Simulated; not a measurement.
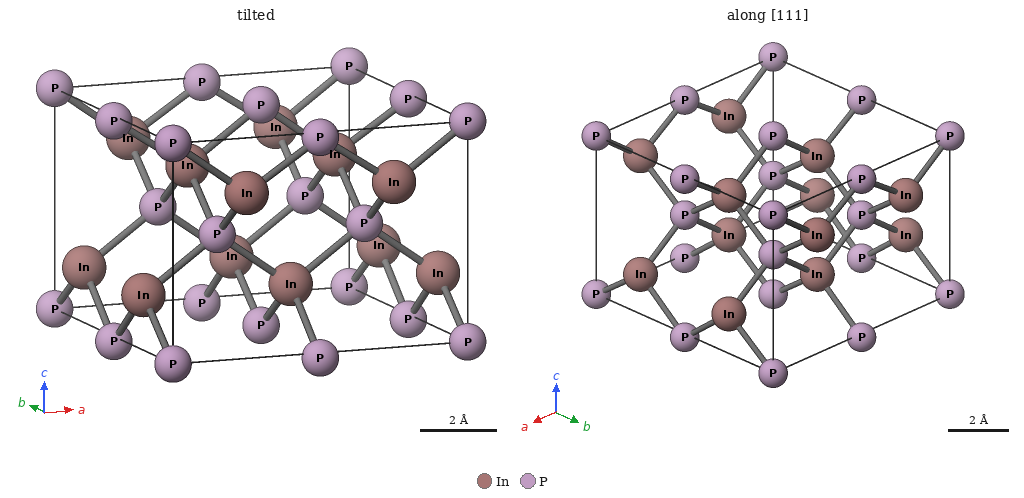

The structure above is drawn in ball-and-stick style and viewed slightly off an axis and along [111]. The lines enclose the conventional unit cell; boundary atoms appear with their images. Cell: a = 8.429 Å, b = 8.429 Å, c = 5.960 Å, α = 90.00°, β = 90.00°, γ = 90.00°.

Summary of the structure:

The solid is InP. Its lattice is base-centred orthorhombic, its space group Cmm2 (No. 35). In the cell are 8 In, 8 P, which makes 8 formula units. Each In atom has four P in a tetrahedral arrangement at about 2.5 to 2.7 Å around it. P bonds to four In in a distorted tetrahedral arrangement at about 2.5 to 2.7 Å. The bonds build a three-dimensional framework.

The starting point was a structure as deposited in the Crystallography Open Database. The cell was then strained or its atoms displaced on purpose. A calculation with the program used it as input.

At this level of theory the cell isn't at rest (force components up to 1.2 eV/Å), so its distances can differ from those at equilibrium, the more so the softer the solid.

Run time: the PBE single point behind this (8 atoms in its input) took 20 s of wall time on one thread of Intel Xeon 6975P-C (Granite Rapids), with a peak memory of 0.63 GiB. The host was shared, and the program was a development build.
